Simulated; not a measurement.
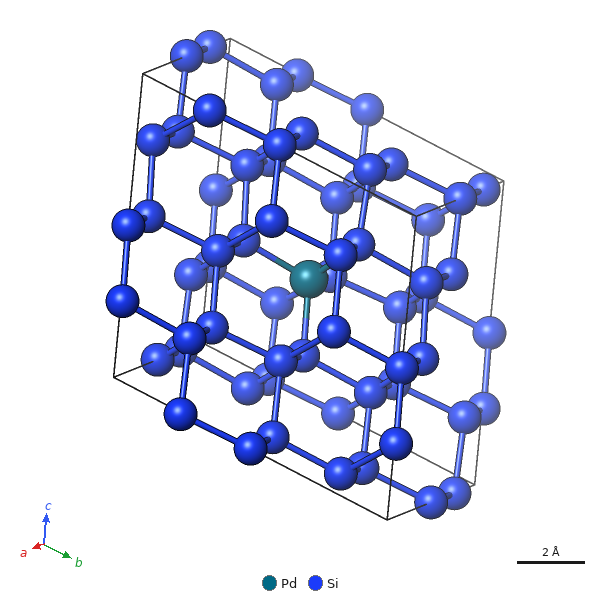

A ball-and-stick rendering, viewed slightly off an axis. One supercell is framed, with atoms on its boundary repeated. The host is Si, in a cell of 32 sites, and the cell is neutral.

What kind of defect was put in?

Palladium on a silicon site (a substitutional impurity). It is bonded to four Si in a distorted tetrahedral arrangement at about 2.3 Å.

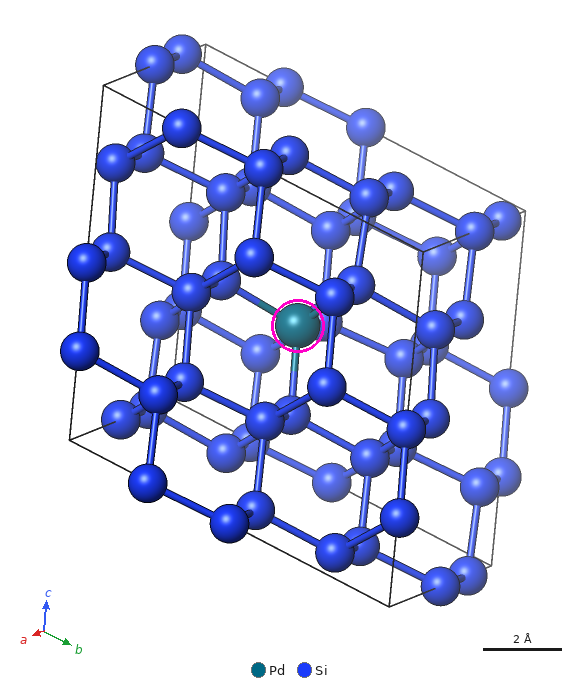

The same cell with a ring at the defect's site.

The atoms were relaxed in the host's cell with DFT LDA, scalar-relativistic, plane waves, PAW.

Time and hardware: the LDA relaxation behind this took 8.6 min of wall time on 4 threads of Intel Xeon at 2.1 GHz (Emerald Rapids). Shared machine; development build.
